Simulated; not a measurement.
# A series of single points on CdS

System: CdS (2 atoms in the cell).
Method: DFT r2SCAN, scalar-relativistic, plane waves, PAW, no spin polarisation.

The 7 runs differ only in the geometry, by a shift of atoms along one path in a fixed cell. The shift s is measured from run 4: S2 moves along the Cartesian direction (0.00, 0.71, 0.71). The structure derives from an entry of the Crystallography Open Database.

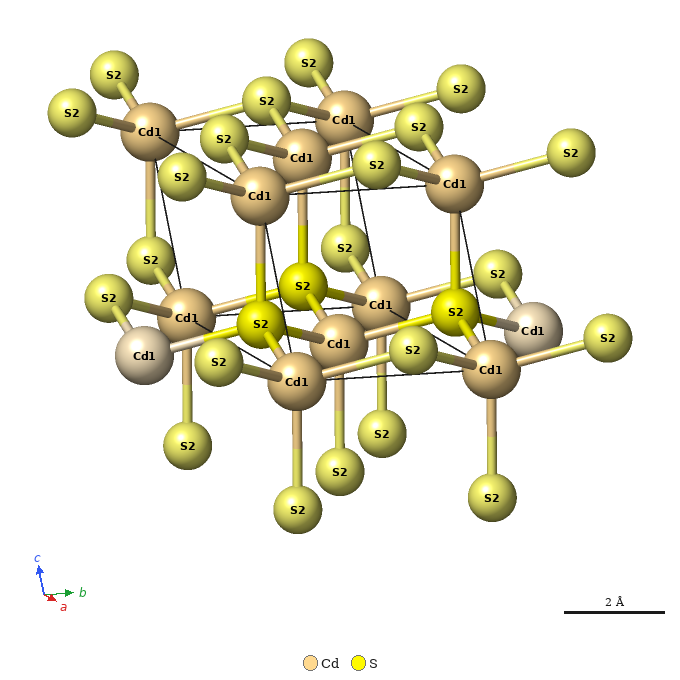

Figure 1. The structure of run 4 (ball-and-stick view of the cell 2 times as large as that of the calculation, set on its symmetry axes, seen slightly off an axis; neighbours outside the cell are drawn fainter; atoms are numbered from 1 in the order of the input). An atom can appear more than once, as a periodic image.

### Input of run 4
```yaml
crystal:
  lattice:
    - [0.0, 2.91, 2.91]
    - [2.91, 0.0, 2.91]
    - [2.91, 2.91, 0.0]
  atoms:
    - { symbol: Cd, position: [0.0, 0.0, 0.0] }
    - { symbol: S, position: [0.7226633976, 0.75, 0.75] }
basis:
  ecutwfc: 500
kpoints:
  mp_grid: { grid: [8, 8, 8] }
hamiltonian:
  xc: r2scan
scf:
  occupations: { method: gaussian, width: 0.05 }
output:
  forces: true
  stress: true
  eigenvalues: true
```

Command:
```bash
dft run input.yaml --threads 1 --pin off --max-ram 2560MiB --backend cpu --events-out ev --progress --plain --runs-dir out
```

Lattice vectors (Å) and fractional positions of run 4:
```
   0.000000    2.910000    2.910000
   2.910000    0.000000    2.910000
   2.910000    2.910000    0.000000
Cd  0.000000  0.000000  0.000000
S   0.722663  0.750000  0.750000
```

Run 6 differs from it as follows:
```diff
-    - { symbol: S, position: [0.7226633976, 0.75, 0.75] }
+    - { symbol: S, position: [0.7408877992, 0.75, 0.75] }
```

### Results, with one run withheld

```csv
run,shift s of S2 (Å),"free energy per atom, from the lowest run given (meV)",pressure (GPa),gap on the mesh (eV),force along the path (eV/Å)
1,−0.1500,89.12,3.69,1.61,1.550
2,−0.1125,62.49,3.21,1.61,1.293
3,−0.0750,40.52,2.81,1.61,1.053
4,0.0000,9.48,2.24,1.61,0.610
5,0.0375,0.00,2.06,1.61,0.402
6,0.0750,?,?,?,?
7,0.2625,22.92,2.49,1.61,−0.826
```

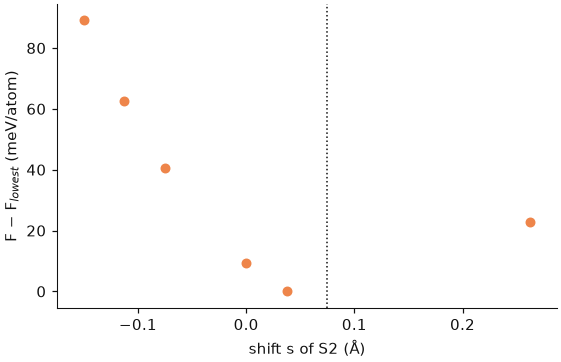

Figure 2. Free energy per atom of the runs given; the dotted line marks run 6.

What should run 6 give?

A cubic polynomial in the coordinate, fitted to the 6 runs given, misses them by at most 0.08 meV per atom. With x = s + 0.0063, it reads F = 11.365 − 321.6 x + 1466.7 x² − 410.69 x³ (meV per atom). At run 6 it gives −5.31 meV per atom, and the run itself gives −5.63. The slope of the fit gives a force −dF/ds of 0.183 eV/Å along the path (summed over the atoms that move), and the printed forces give 0.200 eV/Å. The fit has its minimum at s = 0.1089 Å.

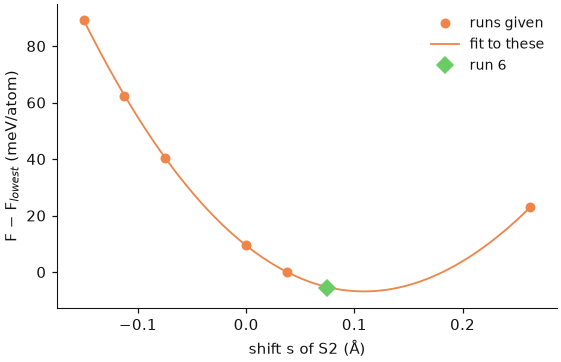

Figure 3. The fit and the withheld run.

### Output, shortened to warnings, some set-up lines, iterations and results (run 6)
```
Basis set: ecut = 500 eV, 1243 PW (Γ), exchange–correlation on 128×128×128 points (64 copies of the dense FFT grid, shifted against one another)
Symmetry: 2 space group operations
k-points: 150 of 512 (time reversal used)
Initial density: superposition of atomic densities (neutral atoms: chi_scale 0, normalization atom), corrected by the library's trained network
[...]
SCF iter   1: F=—  HF=-9175.585422 eV  |F-HF|=—  |Δ(HF+E_count)|=         —  Δρ=6.03e-3  dr2=9.55e-3  dr2_τ=1.64e-2  ethr=1.77e-3  ⟨swp⟩=5.7  Hψ=12804  notcnv=0
SCF iter   2: F=—  HF=-9175.597064 eV  |F-HF|=—  |Δ(HF+E_count)|=   1.16e-2  Δρ=3.11e-3  dr2=2.02e-3  dr2_τ=4.35e-4  ethr=3.67e-5  ⟨swp⟩=2.4  Hψ=5812  notcnv=0
SCF iter   3: F=—  HF=-9175.597728 eV  |F-HF|=—  |Δ(HF+E_count)|=   6.64e-4  Δρ=1.37e-3  dr2=4.44e-4  dr2_τ=5.29e-5  ethr=7.78e-6  ⟨swp⟩=2.1  Hψ=3551  notcnv=0
SCF iter   4: F=—  HF=-9175.597885 eV  |F-HF|=—  |Δ(HF+E_count)|=   1.58e-4  Δρ=6.25e-5  dr2=1.02e-6  dr2_τ=1.73e-7  ethr=1.71e-6  ⟨swp⟩=3.0  Hψ=4587  notcnv=0
SCF iter   5: F=—  HF=-9175.597884 eV  |F-HF|=—  |Δ(HF+E_count)|=   1.03e-6  Δρ=1.31e-5  dr2=3.96e-8  dr2_τ=1.13e-8  ethr=3.92e-9  ⟨swp⟩=2.0  Hψ=3900  notcnv=0
SCF iter   6: F=-9175.597884 eV  HF=-9175.597884 eV  |F-HF|=1.53e-10  |Δ(HF+E_count)|=   6.52e-8  Δρ=1.10e-6  dr2=6.75e-10  dr2_τ=9.88e-11  ethr=1.52e-10  ⟨swp⟩=2.1  Hψ=9245  …
SCF 1 converged in 6 iterations: F = -9175.597884 eV  dr2 = 6.75e-10
SCF converged after 6 iterations
Free energy (F): -9175.597884 eV
Harris-Foulkes:  -9175.597884 eV  (|F-HF|=1.53e-10)
Internal energy: -9175.597884 eV  (E = F + TS)
E sigma→0 (E₀):  -9175.597884 eV
Fermi energy:    7.548066 eV
--- Per-component energies (eV) ---
  E_band       = -532.055309
  E_kinetic    = 612.503338
  E_local      = -4004.794872  (includes V_loc(G=0)·N_el)
  E_nonlocal   = 63.104046
  E_hartree    = 1841.279579
  E_xc         = -260.284615
  E_vxc        = -340.672484  (∫ρ·V_xc dr)
  E_paw        = -4715.810752  (= ΣΔE_a)
  E_vpaw       = -566.493871  (= ΣTr[D̂ρ^β])
  E_aug_tail   = 0.000007  (compensation charges beyond the density's cutoff)
  E_vtau       = 21.738498  (kinetic-family band-sum trace: ∫τ·v_τ [+ j·A + Jᵃ·Aᵃ] dr)
  E_ewald      = -2710.920078
  E_core_change = -0.674537  (= ΣΔE_core)
  E_smearing   = -0.000000  (= −TS)
  E_closure    = -0.000000  (closes the sum)
  Σ components = -9175.597884   (vs F -9175.597884, Δ=0.00e0)
--- Forces (eV/Å), atoms counted from 1 ---
  atom   1  Cd     0.01468882    -0.14117691    -0.14117691
  atom   2  S     -0.01468868     0.14118502     0.14118502
  max |Σ_I F_I| component: 8.11e-6 eV/Å
--- Stress (GPa, compression-positive) ---
        1.970474      -0.638831      -0.638831
       -0.638831       1.945665       0.047150
       -0.638831       0.047150       1.945665
  P = ⅓ Tr σ = 1.9539 GPa (19.539 kbar)
```

Timing: 7 timed runs behind this (r2SCAN single point; inputs of 2 atoms) took 28 to 29 s of wall time each (median 28 s), on one thread of Arm Neoverse V1. The hosts were shared, and the program was a development build.
